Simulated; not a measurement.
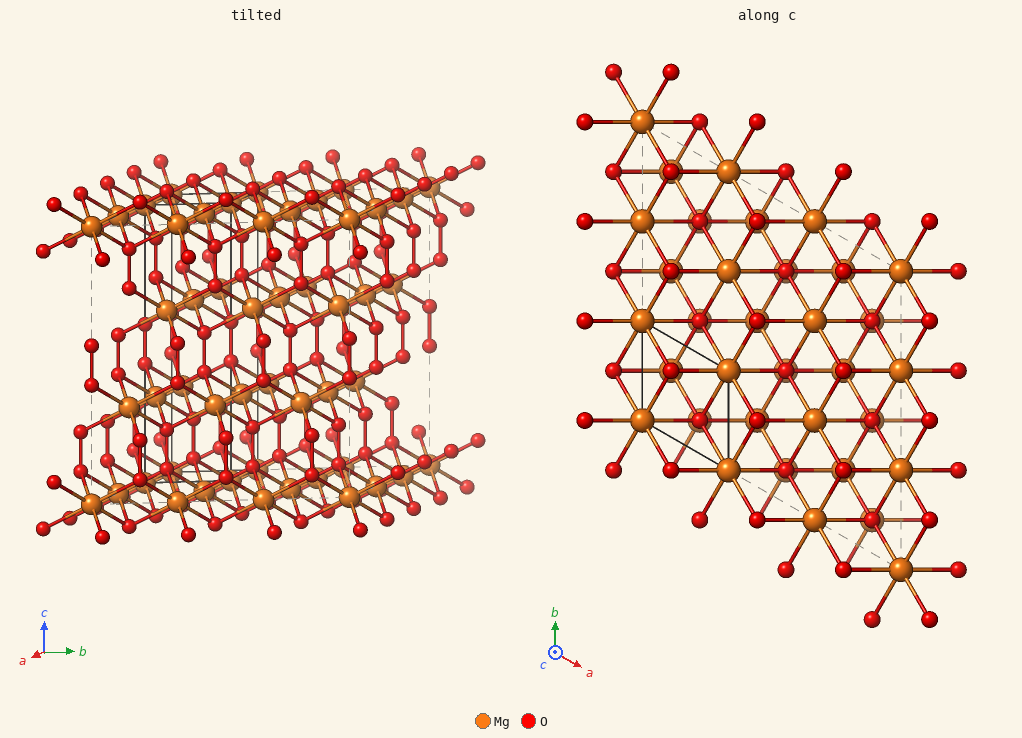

Ball-and-stick drawing of the structure, looking slightly off an axis and along the c axis. 3×3×1 cells are drawn; the solid outline is the conventional unit cell. A few atoms beyond the faces are included.

MgO2, space group R-3m (No. 166), a = 3.13 Å, b = 3.13 Å, c = 9.96 Å, α = 90.00°, β = 90.00°, γ = 120.00°.

Theory: DFT PBEsol, scalar-relativistic, plane waves, PAW. Numerical settings: an energy cutoff of 420 eV, k-points about 0.20 Å⁻¹ apart, Gaussian smearing of 0.05 eV, no spin polarisation.

### What does the calculation say: metal or gapped?

An insulator at this level, with a gap of 3.29 eV on the k-mesh (the true edges may lie between mesh points, so the gap can be somewhat smaller).

### Under what pressure is the structure?

The computed pressure is 12.4 GPa (compressed: it would expand). The stress isn't hydrostatic: its largest component is 25.1 GPa in size.

The structure comes from a structure listed in the Materials Project. The cell was then strained or its atoms displaced on purpose. A calculation with the program used it as input.

At this level of theory the run's own cell isn't at rest (compressed, at 12 GPa and forces up to 1.0 eV/Å), so its distances can differ from those at equilibrium, the more so the softer the solid.

Timing: the PBEsol single point behind this (3 atoms in its input) took 4.3 s of wall time on one thread of Intel Xeon Platinum 8259CL (Skylake/Cascade Lake), with a peak memory of 0.4 GiB. Launch command: `dft run input.yaml --threads 1 --pin off --max-ram 2560MiB --backend cpu --events-out ev --progress --plain --runs-dir out`. The host was shared with other jobs. The program was a development build.
